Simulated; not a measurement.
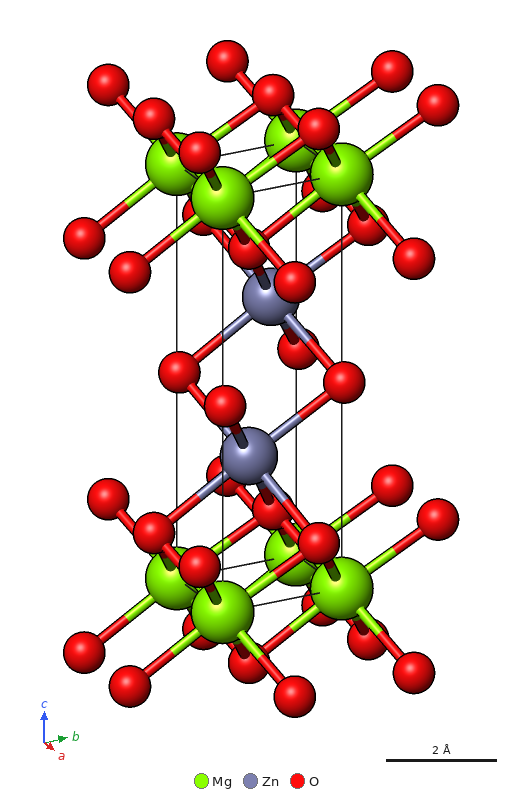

Drawn in the ball-and-stick manner and seen slightly off an axis. The edges of the unit cell are marked. Some neighbours outside the box are added.

Cell constants: a = 3.14 Å, b = 3.12 Å, c = 7.75 Å, α = 90.44°, β = 90.00°, γ = 120.22°.

The composition is MgZn2O3.

### Give the coordination environment of Zn.

Six O in an octahedral arrangement at about 2.2 to 2.3 Å.

### What surrounds each Mg atom?

Each Mg has six O in an octahedral arrangement at about 2.2 to 2.3 Å.

### How do the bonded atoms link up through the crystal?

The bonds build a three-dimensional framework.

The cell started as a structure listed in the Materials Project. The cell was then strained or its atoms displaced on purpose. It was run through an electronic-structure code as a DFT input.

At this level of theory the cell isn't at rest (stretched, at -12 GPa), so its distances can differ from those at equilibrium, the more so the softer the solid.

Timing: the PBE single point behind this (6 atoms in its input) took 38 s of wall time on one thread (processor not recorded). The program was a development build.
